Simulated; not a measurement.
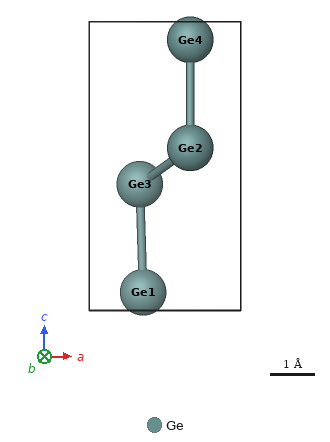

Fig. 1: The structure as given in the input (ball-and-stick view of the cell of the calculation, set on other vectors, along the b axis; atoms are numbered from 1 in the order of the input). An atom can appear more than once, as a periodic image.

**Two runs on Ge**

System: Ge (4 atoms in the cell).
Method of run A: DFT PBEsol, scalar-relativistic, plane waves, PAW, no spin polarisation.

The structure derives from a Materials Project entry. Text and figures count atoms from 1; the logs count them from 0 in places.

**Input file, run A**
```yaml
crystal:
  lattice:
    - [3.9969678618, 0.0, 0.0]
    - [-1.9984839309, 3.4614757064, 0.0]
    - [0.0, 0.0, 6.5963651449]
  atoms:
    - { symbol: Ge, position: [0.750381756, 0.3946170321, 0.0629118567] }
    - { symbol: Ge, position: [0.3333333333, 0.6666666667, 0.5629118567] }
    - { symbol: Ge, position: [0.6666666667, 0.3333333333, 0.4370881433] }
    - { symbol: Ge, position: [0.3333333333, 0.6666666667, 0.9370881433] }
basis:
  ecutwfc: 420
kpoints:
  mp_grid: { grid: [12, 12, 8] }
hamiltonian:
  xc: pbesol
scf:
  occupations: { method: gaussian, width: 0.15 }
output:
  forces: true
  stress: true
  eigenvalues: true
```

Launched with:
```bash
dft run input.yaml --threads 1 --pin off --max-ram 2560MiB --backend cpu --events-out ev --progress --plain --runs-dir out
```

Hardware: 1 thread of Intel Xeon (Sapphire Rapids), 32 GiB of memory available, shared host.

**Output, shortened to warnings, some set-up lines, iterations and results (run A)**
```
Basis set: ecut = 420 eV, 1763 PW (Γ), exchange–correlation on 54×54×90 points (8 copies of the dense FFT grid, shifted against one another)
Symmetry: 1 space group operations
k-points: 580 of 1152 (time reversal used)
Initial density: superposition of atomic densities (neutral atoms: chi_scale 0, normalization atom), corrected by the library's trained network
[...]
SCF iter   1: F=—  HF=-17013.374994 eV  |F-HF|=—  |Δ(HF+E_count)|=         —  Δρ=2.39e-3  dr2=5.66e-3  ethr=1.77e-3  ⟨swp⟩=5.4  Hψ=73055  notcnv=0
SCF iter   2: F=—  HF=-17013.372073 eV  |F-HF|=—  |Δ(HF+E_count)|=   2.92e-3  Δρ=1.55e-3  dr2=2.76e-3  ethr=1.01e-5  ⟨swp⟩=3.0  Hψ=40517  notcnv=0
SCF iter   3: F=—  HF=-17013.371735 eV  |F-HF|=—  |Δ(HF+E_count)|=   3.39e-4  Δρ=4.98e-4  dr2=3.07e-4  ethr=4.93e-6  ⟨swp⟩=2.8  Hψ=35194  notcnv=0
SCF iter   4: F=—  HF=-17013.371898 eV  |F-HF|=—  |Δ(HF+E_count)|=   1.63e-4  Δρ=4.35e-4  dr2=1.37e-4  ethr=5.49e-7  ⟨swp⟩=2.0  Hψ=35154  notcnv=0
SCF iter   5: F=—  HF=-17013.371731 eV  |F-HF|=—  |Δ(HF+E_count)|=   1.66e-4  Δρ=1.99e-4  dr2=2.36e-5  ethr=2.44e-7  ⟨swp⟩=2.0  Hψ=35251  notcnv=0
SCF iter   6: F=—  HF=-17013.371699 eV  |F-HF|=—  |Δ(HF+E_count)|=   3.22e-5  Δρ=4.26e-5  dr2=1.85e-6  ethr=4.22e-8  ⟨swp⟩=2.0  Hψ=35299  notcnv=0
SCF iter   7: F=—  HF=-17013.371701 eV  |F-HF|=—  |Δ(HF+E_count)|=   1.59e-6  Δρ=1.94e-5  dr2=2.79e-7  ethr=3.30e-9  ⟨swp⟩=2.0  Hψ=35306  notcnv=0
SCF iter   8: F=-17013.371701 eV  HF=-17013.371701 eV  |F-HF|=1.62e-8  |Δ(HF+E_count)|=   3.54e-8  Δρ=6.67e-6  dr2=4.78e-8  ethr=1.79e-10  ⟨swp⟩=7.0  Hψ=83582  notcnv=0
SCF 1 converged in 8 iterations: F = -17013.371701 eV  dr2 = 4.78e-8
SCF converged after 8 iterations
Free energy (F): -17013.371701 eV
Harris-Foulkes:  -17013.371701 eV  (|F-HF|=1.62e-8)
Internal energy: -17013.367179 eV  (E = F + TS)
E sigma→0 (E₀):  -17013.369440 eV
Entropy (-TS):   -0.004522 eV (-1.131 meV/atom)
Fermi energy:    8.466870 eV
--- Per-component energies (eV) ---
  E_band       = -613.197188
  E_kinetic    = 446.534651
  E_local      = -9950.342302  (includes V_loc(G=0)·N_el)
  E_nonlocal   = 1680.567295
  E_hartree    = 4360.804266
  E_xc         = -300.020748
  E_vxc        = -259.087513  (∫ρ·V_xc dr)
  E_paw        = -7916.082519  (= ΣΔE_a)
  E_vpaw       = -1252.486749  (= ΣTr[D̂ρ^β])
  E_aug_tail   = 0.001336  (compensation charges beyond the density's cutoff)
  E_ewald      = -5338.500903
  E_core_change = 3.671745  (= ΣΔE_core)
  E_smearing   = -0.004522  (= −TS)
  E_closure    = 0.000000  (closes the sum)
  Σ components = -17013.371701   (vs F -17013.371701, Δ=0.00e0)
--- Forces (eV/Å), atoms counted from 1 ---
  atom   1  Ge    -3.31266671    -2.27032186     0.88836279
  atom   2  Ge    -0.04679814    -0.04836652     0.01158774
  atom   3  Ge     0.13757867     0.13291802    -0.10167958
  atom   4  Ge     3.22187950     2.18576686    -0.79827014
  max |Σ_I F_I| component: 6.68e-6 eV/Å
--- Stress (GPa, compression-positive) ---
        5.428245       3.705621      -3.479372
        3.705621      -0.865161      -2.208452
       -3.479372      -2.208453       0.573170
  P = ⅓ Tr σ = 1.7121 GPa (17.121 kbar)
```

Run B used a changed input.

**The two runs side by side**

```tsv
quantity	run A	run B
outcome	converged	converged
free energy per atom (eV)	−4253.3429	−4253.4533
energy per atom, smearing taken to zero (eV)	−4253.3424	−4253.4530
gap on the mesh (eV)	0.00	0.00
pressure (GPa)	1.71	0.31
largest force (eV/Å)	4.113	1.440
SCF iterations	8	8
irreducible k-points	580	580
plane waves at Γ	1763	1763
wall time (shared host)	91 s	90 s
```

Which change of the input explains these differences?

The change (lines with − go, lines with + come):
```diff
-    - { symbol: Ge, position: [0.750381756, 0.3946170321, 0.0629118567] }
+    - { symbol: Ge, position: [0.624809122, 0.302691484, 0.0629118567] }
```

With the same functional and potentials, run B lies 110.3 meV per atom lower. The pressure goes from 1.71 to 0.31 GPa. The largest force goes from 4.113 to 1.440 eV/Å. The number of SCF iterations is the same.

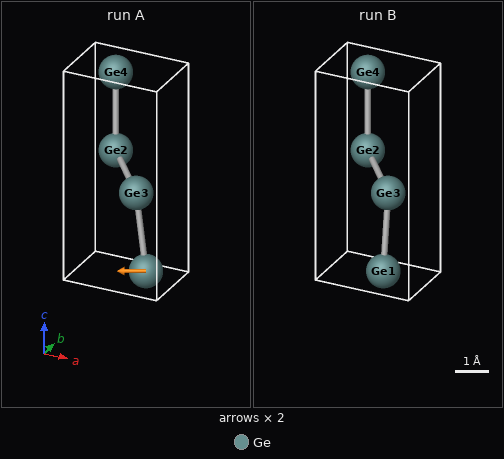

Fig. 2: The two input geometries at one scale (ball-and-stick view of the cell of the calculation, seen slightly off an axis). The orange arrows on the first give the shifts of the atoms relative to the cell, magnified 2 times. The atom that moves furthest is Ge1 (0.45 Å). The cell doesn't change. Among the contacts that change: Ge1–Ge4 2.183 → 2.589 Å, Ge1–Ge3 2.486 → 2.473 Å.

**Output, shortened to warnings, some set-up lines, iterations and results (run B)**
```
Basis set: ecut = 420 eV, 1763 PW (Γ), exchange–correlation on 54×54×90 points (8 copies of the dense FFT grid, shifted against one another)
Symmetry: 1 space group operations
k-points: 580 of 1152 (time reversal used)
Initial density: superposition of atomic densities (neutral atoms: chi_scale 0, normalization atom), corrected by the library's trained network
[...]
SCF iter   1: F=—  HF=-17013.816897 eV  |F-HF|=—  |Δ(HF+E_count)|=         —  Δρ=2.29e-3  dr2=5.58e-3  ethr=1.77e-3  ⟨swp⟩=5.4  Hψ=74497  notcnv=0
SCF iter   2: F=—  HF=-17013.813525 eV  |F-HF|=—  |Δ(HF+E_count)|=   3.37e-3  Δρ=1.65e-3  dr2=3.06e-3  ethr=9.97e-6  ⟨swp⟩=1.7  Hψ=36049  notcnv=0
SCF iter   3: F=—  HF=-17013.813593 eV  |F-HF|=—  |Δ(HF+E_count)|=   6.74e-5  Δρ=9.97e-4  dr2=4.12e-4  ethr=5.46e-6  ⟨swp⟩=2.0  Hψ=35219  notcnv=0
SCF iter   4: F=—  HF=-17013.813094 eV  |F-HF|=—  |Δ(HF+E_count)|=   4.98e-4  Δρ=2.83e-4  dr2=1.35e-4  ethr=7.36e-7  ⟨swp⟩=2.0  Hψ=35218  notcnv=0
SCF iter   5: F=—  HF=-17013.813128 eV  |F-HF|=—  |Δ(HF+E_count)|=   3.33e-5  Δρ=1.91e-4  dr2=3.04e-5  ethr=2.41e-7  ⟨swp⟩=3.0  Hψ=35258  notcnv=0
SCF iter   6: F=—  HF=-17013.813087 eV  |F-HF|=—  |Δ(HF+E_count)|=   4.07e-5  Δρ=3.71e-5  dr2=1.76e-6  ethr=5.42e-8  ⟨swp⟩=3.0  Hψ=35339  notcnv=0
SCF iter   7: F=—  HF=-17013.813089 eV  |F-HF|=—  |Δ(HF+E_count)|=   1.81e-6  Δρ=1.88e-5  dr2=2.30e-7  ethr=3.15e-9  ⟨swp⟩=2.0  Hψ=35260  notcnv=0
SCF iter   8: F=-17013.813089 eV  HF=-17013.813089 eV  |F-HF|=4.63e-8  |Δ(HF+E_count)|=   1.06e-8  Δρ=6.37e-6  dr2=2.37e-8  ethr=1.79e-10  ⟨swp⟩=7.0  Hψ=73647  notcnv=0
SCF 1 converged in 8 iterations: F = -17013.813089 eV  dr2 = 2.37e-8
SCF converged after 8 iterations
Free energy (F): -17013.813089 eV
Harris-Foulkes:  -17013.813089 eV  (|F-HF|=4.63e-8)
Internal energy: -17013.810676 eV  (E = F + TS)
E sigma→0 (E₀):  -17013.811882 eV
Entropy (-TS):   -0.002413 eV (-0.603 meV/atom)
Fermi energy:    8.476591 eV
--- Per-component energies (eV) ---
  E_band       = -610.811789
  E_kinetic    = 446.154182
  E_local      = -9929.807581  (includes V_loc(G=0)·N_el)
  E_nonlocal   = 1680.667009
  E_hartree    = 4352.173860
  E_xc         = -299.819147
  E_vxc        = -258.858980  (∫ρ·V_xc dr)
  E_paw        = -7916.544982  (= ΣΔE_a)
  E_vpaw       = -1253.329657  (= ΣTr[D̂ρ^β])
  E_aug_tail   = 0.001339  (compensation charges beyond the density's cutoff)
  E_ewald      = -5350.307100
  E_core_change = 3.671745  (= ΣΔE_core)
  E_smearing   = -0.002413  (= −TS)
  E_closure    = 0.000000  (closes the sum)
  Σ components = -17013.813089   (vs F -17013.813089, Δ=0.00e0)
--- Forces (eV/Å), atoms counted from 1 ---
  atom   1  Ge     0.87750675     1.12775725     0.17572349
  atom   2  Ge     0.03001280     0.03093494     0.00067062
  atom   3  Ge    -0.06633027    -0.06963041    -0.02476408
  atom   4  Ge    -0.84118884    -1.08906062    -0.15162957
  max |Σ_I F_I| component: 1.16e-6 eV/Å
--- Stress (GPa, compression-positive) ---
       -0.943365      -1.235889       0.753289
       -1.235889       1.846627       1.048960
        0.753289       1.048960       0.040248
  P = ⅓ Tr σ = 0.3145 GPa (3.145 kbar)
```
